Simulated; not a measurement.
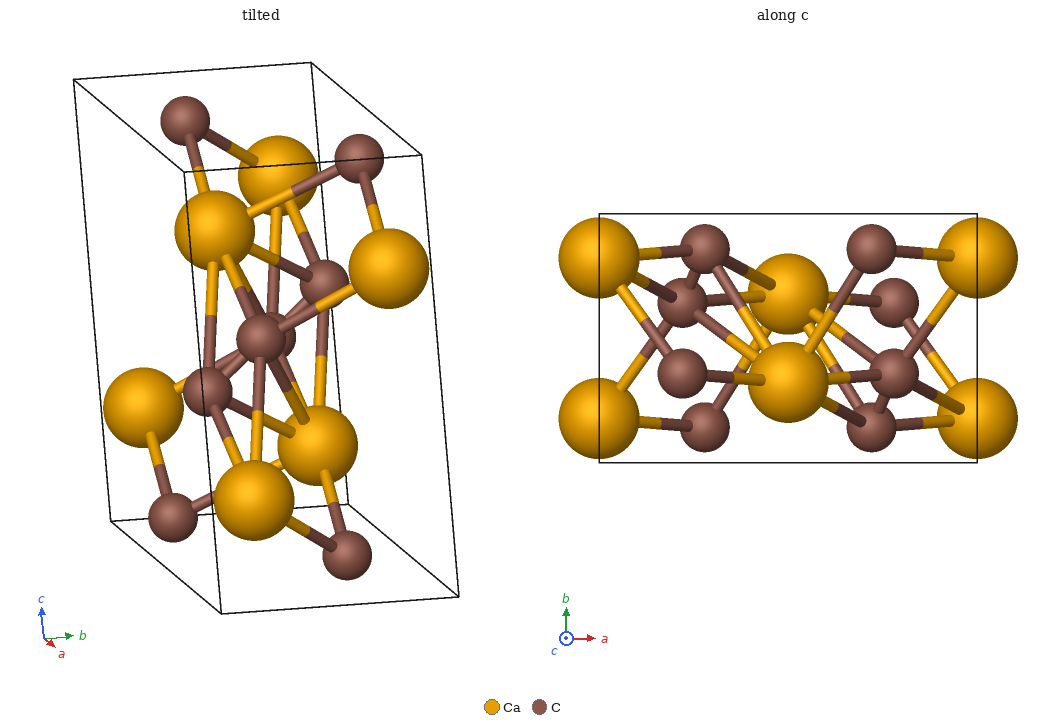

This ball-and-stick model is shown slightly off an axis and along the c axis. The lines enclose the conventional unit cell; boundary atoms appear with their images.

CaC2, space group C2/c (No. 15), a = 6.62 Å, b = 4.16 Å, c = 7.45 Å, α = 90.00°, β = 107.40°, γ = 90.00°.

Setup: DFT r2SCAN, scalar-relativistic, plane waves, PAW; a 500 eV plane-wave basis, k-points about 0.23 Å⁻¹ apart, Gaussian smearing of 0.02 eV, no spin polarisation.

> Does it come out as a metal, or with a gap?

A semiconductor at this level, with a gap of 2.40 eV, indirect; the smallest direct gap is 3.08 eV.

The initial geometry was a structure listed in the Materials Project. Earlier steps of the study may have refined or changed the cell and positions. An electronic-structure calculation with the program was run on it.

Run time: the run behind this (6 atoms in its input, 2 SCF iterations) took 53 s of wall time on one thread of Arm Neoverse V1. The host was shared, and the program was a development build.
